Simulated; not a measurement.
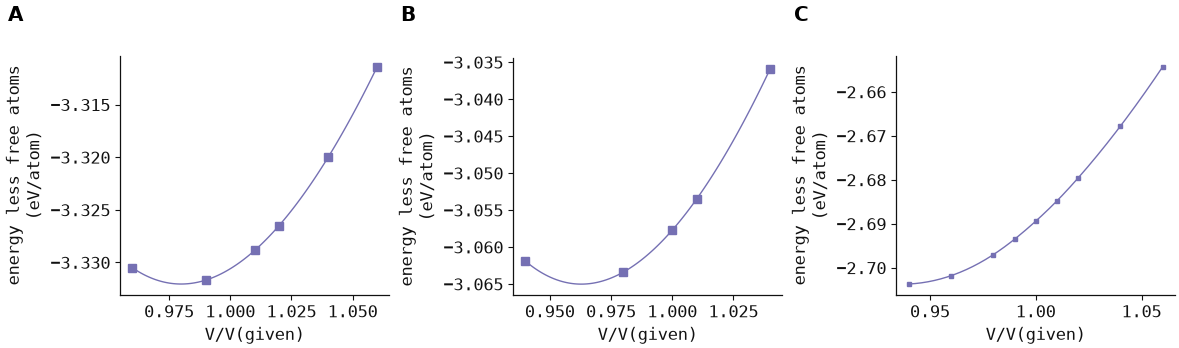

Each panel shows the energy less free atoms against V/V(given) for one of these solids: AgI, P4/nmm (No. 129), 31.5 Å³/atom; Ga, Cmce (No. 64), 19.5 Å³/atom; ZnCu, Pm-3m (No. 221), 12.8 Å³/atom.

Calculation: periodic Kohn-Sham DFT of a crystal at fixed atoms, scaled to the stated factor times the given cell, energy less spherical unpolarised free atoms. Level: PBEsol.

> Which panel belongs to which solid?

A is Ga (energy less free atoms from −3.3317 eV/atom to −3.3114 eV/atom, V0 19.08 Å³/atom, B0 60.5 GPa); B is ZnCu (energy less free atoms from −3.0634 eV/atom to −3.0359 eV/atom, V0 12.3 Å³/atom, B0 138 GPa); C is AgI (energy less free atoms from −2.7037 eV/atom to −2.6543 eV/atom).

For AgI, limits of the calculation: no spin-orbit coupling on heavy atoms; the volumes run don't bracket the minimum of the energy, so any equilibrium value is extrapolated; the atomic fractions, and in a volume scan the shape, are frozen while scaling, which makes layered, chain and framework solids too stiff.

For Ga, limits of the calculation: the atomic fractions, and in a volume scan the shape, are frozen while scaling, which makes layered, chain and framework solids too stiff.

Timing: 20 timed runs behind this (inputs of 2 to 4 atoms) needed 29 s to 1.9 min of wall time each (median 50 s), on one thread of various Arm Neoverse and Intel Xeon processors. Launch command of the longest: `dft run input.yaml --threads 1 --pin off --max-ram 6144MiB --backend cpu --events-out ev --progress --plain --runs-dir out`. The hosts were shared, so the times are rough. The program was a development build.
